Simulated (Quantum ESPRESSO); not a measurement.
# A series of single points on AlNi3

System: AlNi3 (Fm-3m, 4 atoms in the cell).
Method: Kohn-Sham DFT of a periodic cell, PBEsol, GBRV 1.5 PBEsol, spin-polarised (Quantum ESPRESSO 7.5).

The 7 runs differ only in the geometry, by an even scaling of the cell at fixed fractional positions. The structure derives from a Materials Project entry.

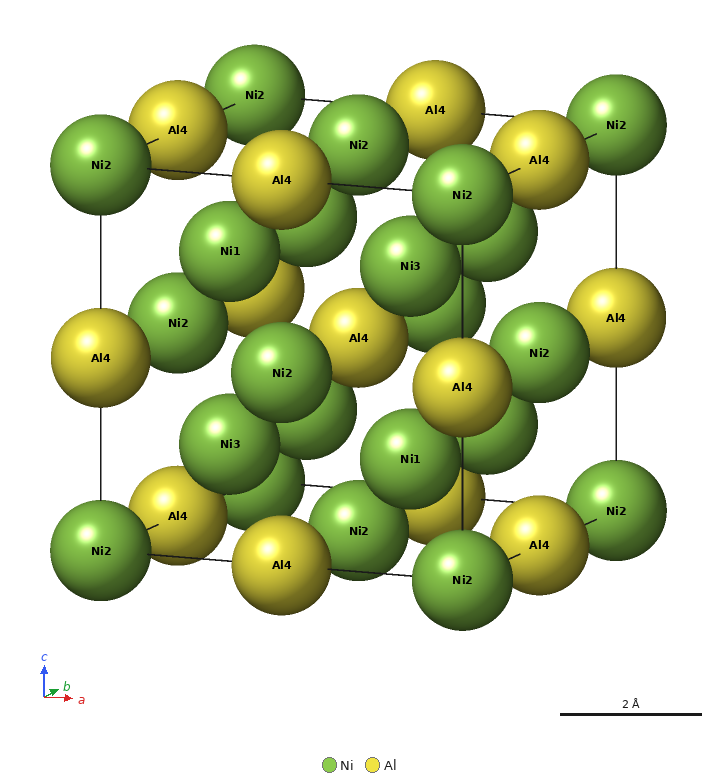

Figure 1. The structure of run 4 (spheres-only view of the cell 4 times as large as that of the calculation, set on its symmetry axes, seen slightly off an axis; atoms are numbered from 1 in the order of the input). An atom can appear more than once, as a periodic image.

**Input file of run 4**
```
&CONTROL
  calculation = 'scf'
  prefix = 'pwscf'
  outdir = './tmp'
  pseudo_dir = './pseudo'
  tprnfor = .true.
  tstress = .true.
  disk_io = 'low'
/
&SYSTEM
  ibrav = 0
  nat = 4
  ntyp = 2
  ecutwfc = 45
  ecutrho = 360
  nbnd = 42
  occupations = 'smearing'
  smearing = 'fd'
  degauss = 0.00367493
  nspin = 2
  starting_magnetization(1) = 0.0556
  starting_magnetization(2) = 0
/
&ELECTRONS
  conv_thr = 8d-10
  electron_maxstep = 120
  mixing_beta = 0.3
/
ATOMIC_SPECIES
Ni    58.6934 ni_pbesol_v1.4.uspp.F.UPF
Al    26.9815 al_pbesol_v1.uspp.F.UPF
CELL_PARAMETERS angstrom
   0.0000000000    2.8018887551    2.8018887551
   2.8018887551    0.0000000000    2.8018887551
   2.8018887551    2.8018887551    0.0000000000
ATOMIC_POSITIONS crystal
Ni     0.7500000000    0.7500000000    0.7500000000
Ni     0.0000000000    0.0000000000    0.0000000000
Ni     0.2500000000    0.2500000000    0.2500000000
Al     0.5000000000    0.5000000000    0.5000000000
K_POINTS automatic
8 8 8 0 0 0
```

**File pp_density.in of run 4**
```
&INPUTPP
  prefix = 'pwscf'
  outdir = './tmp'
  filplot = 'density.dat'
  plot_num = 0
/
&PLOT
  nfile = 1
  filepp(1) = 'density.dat'
  iflag = 3
  output_format = 6
  fileout = 'density.cube'
/
```

**File pp_potential.in of run 4**
```
&INPUTPP
  prefix = 'pwscf'
  outdir = './tmp'
  filplot = 'potential.dat'
  plot_num = 11
/
&PLOT
  nfile = 1
  filepp(1) = 'potential.dat'
  iflag = 3
  output_format = 6
  fileout = 'potential.cube'
/
```

**File pp_spin.in of run 4**
```
&INPUTPP
  prefix = 'pwscf'
  outdir = './tmp'
  filplot = 'spin.dat'
  plot_num = 6
/
&PLOT
  nfile = 1
  filepp(1) = 'spin.dat'
  iflag = 3
  output_format = 6
  fileout = 'spin.cube'
/
```

Command:
```bash
OMP_NUM_THREADS=1 mpirun -n 2 pw.x -nk 2 -in pw.in > pw.out
OMP_NUM_THREADS=1 mpirun -n 1 pp.x -in pp_density.in > pp_density.out
OMP_NUM_THREADS=1 mpirun -n 1 pp.x -in pp_potential.in > pp_potential.out
OMP_NUM_THREADS=1 mpirun -n 1 pp.x -in pp_spin.in > pp_spin.out
```

Lattice vectors (Å) and fractional positions of run 4:
```
   0.000000    2.801889    2.801889
   2.801889    0.000000    2.801889
   2.801889    2.801889    0.000000
Ni  0.750000  0.750000  0.750000
Ni  0.000000  0.000000  0.000000
Ni  0.250000  0.250000  0.250000
Al  0.500000  0.500000  0.500000
```

Run 3 has the same physical settings and fractional positions; its lattice vectors (Å) are:
```
   0.000000    2.783084    2.783084
   2.783084    0.000000    2.783084
   2.783084    2.783084    0.000000
```

**Results, with one run withheld**

| run | volume per atom (Å³) | free energy per atom, from the lowest run given (meV) | pressure (GPa) |
| --- | --- | --- | --- |
| 1 | 10.338 | 25.20 | 13.28 |
| 2 | 10.558 | 10.23 | 8.09 |
| 3 | 10.778 | ? | ? |
| 4 | 10.998 | 0.00 | −0.78 |
| 5 | 11.218 | 3.38 | −4.57 |
| 6 | 11.438 | 11.60 | −7.87 |
| 7 | 11.658 | 24.19 | −10.85 |

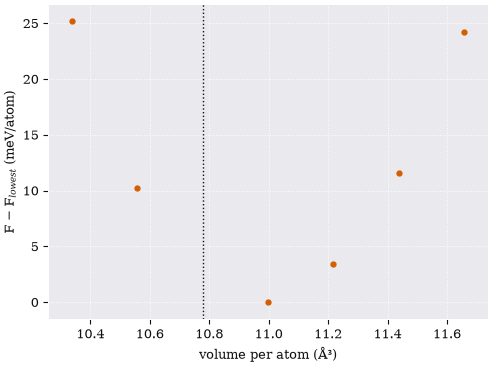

Figure 2. Free energy per atom of the runs given; the dotted line marks run 3.

Estimate the energy of run 3 from the others.

A cubic polynomial in V^(−2/3) (the Birch–Murnaghan form), fitted to the 6 runs given, misses them by at most 0.01 meV per atom. With x = V^(−2/3) − 0.20196 Å⁻², it reads F = 0.093561 − 462.13 x + 3.7499e+05 x² + 5.4884e+05 x³ (meV per atom). At run 3 it gives 2.07 meV per atom, and the run itself gives 2.09. The slope of the fit gives a pressure −dF/dV of 3.64 GPa there, and the run prints 3.38 GPa. The two needn't agree exactly: the fit is approximate, and the printed stress carries an error of its own. The fit has its minimum at 10.968 Å³ per atom, where V d²F/dV² gives 200 GPa: the bulk modulus at this level, since symmetry fixes the shape and the positions.

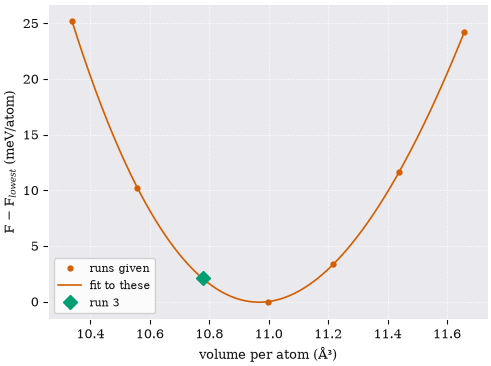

Figure 3. The fit and the withheld run.

**Some lines of the output (run 3)**
```
[...]
     total energy              =   -1036.03510630 Ry
     total energy              =   -1036.03683201 Ry
     total energy              =   -1036.03695572 Ry
     total energy              =   -1036.03696765 Ry
     total energy              =   -1036.03698439 Ry
     total energy              =   -1036.03699024 Ry
     total energy              =   -1036.03699391 Ry
     total energy              =   -1036.03699389 Ry
     total energy              =   -1036.03699397 Ry
     the Fermi energy is    16.4655 ev
!    total energy              =   -1036.03699397 Ry
     The total energy is F=E-TS. E is the sum of the following terms:
     Computing stress (Cartesian axis) and pressure
          total   stress  (Ry/bohr**3)                   (kbar)     P=       33.77
```

Cost: 7 timed runs behind this (PBEsol single point; inputs of 4 atoms) took 44 to 79 s of wall time each (median 52 s), on 2 MPI ranks of Arm Neoverse V2. The hosts were shared with other jobs, which can slow a run.
